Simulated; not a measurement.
Hf₆Si₆O₂₅: geometry relaxation (part 5 of 5)

The same run, continued: Hf₆Si₆O₂₅ (defect cell, 37 atoms in the cell); DFT PBE, scalar-relativistic, plane waves, PAW, no spin polarisation; cutoff 420 eV, 2×2×2 k-mesh, Gaussian smearing of 0.02 eV. The structure derives from a Materials Project entry. It belongs to a series of runs on one base structure; here: O_i, charge +0, atoms relaxed at the host's cell.

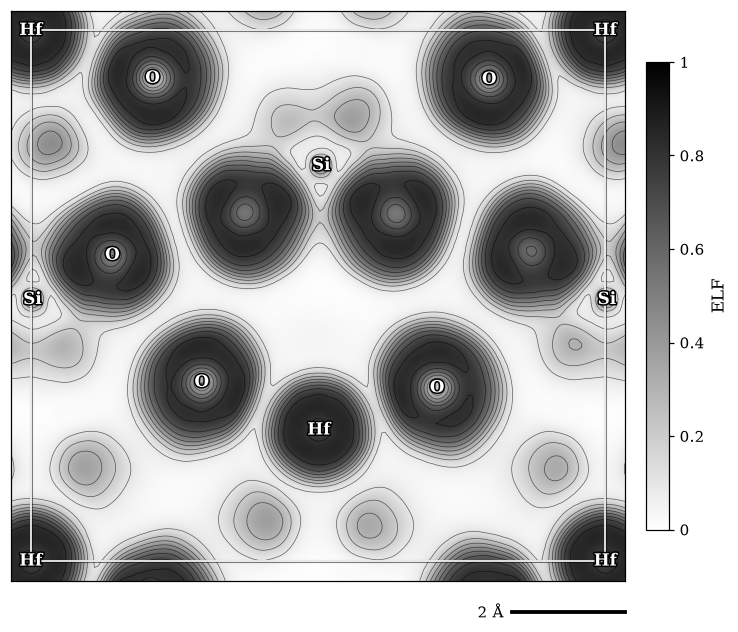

Electron localisation function on the (110) plane of the calculation cell. The section cuts through Hf, Si and O sites. Si–O (1.65 Å): the ELF peaks at about 0.85 between the atoms, which marks a polar covalent bond. Hf–O (2.23 Å): the ELF peaks at about 0.85 in the valence shell of O, 0.6 Å from its nucleus, and drops to about 0.15 between the two atoms. Hf–O (2.23 Å): the ELF peaks at about 0.85 in the valence shell of O, 0.6 Å from its nucleus, and drops to about 0.15 between the two atoms. The strong features right at Hf lie inside the PAW spheres (semicore, d or f shells) and say nothing about bonding. The plotted fields are those of the smooth pseudo-waves, so they aren't physical inside the PAW spheres.

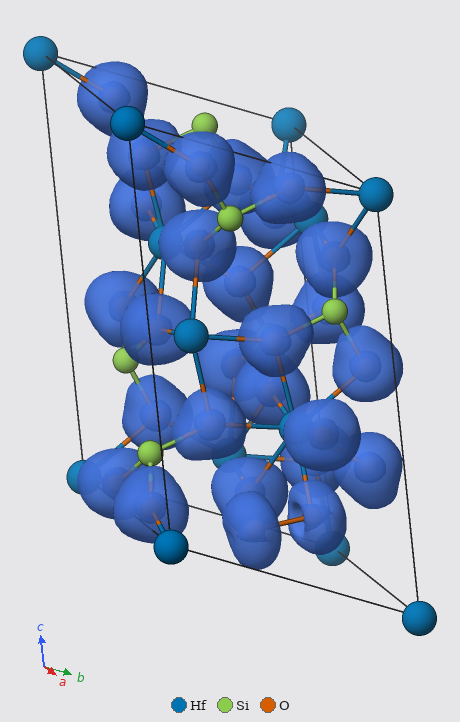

Isosurface of the electron localisation function at 0.7 (blue), seen slightly off an axis. Only the valence region is drawn (cores and ρ < 0.01 e/Å³ removed). Sticks mark near contacts. The outline is the calculation cell. Values along some short contacts: O–O (1.52 Å): the ELF peaks at about 0.60 between the atoms.

Run time: the PBE relaxation behind this (37 atoms in its input) took 4.7 min (wall time) on 8 threads of Arm Neoverse V1, with a peak memory of 2.9 GiB. The command was `dft run input.yaml --threads 8 --pin off --max-ram 16384MiB --backend cpu --events-out ev --progress --plain --runs-dir out`. The machine was shared, so the time is rough. The program was a development build.
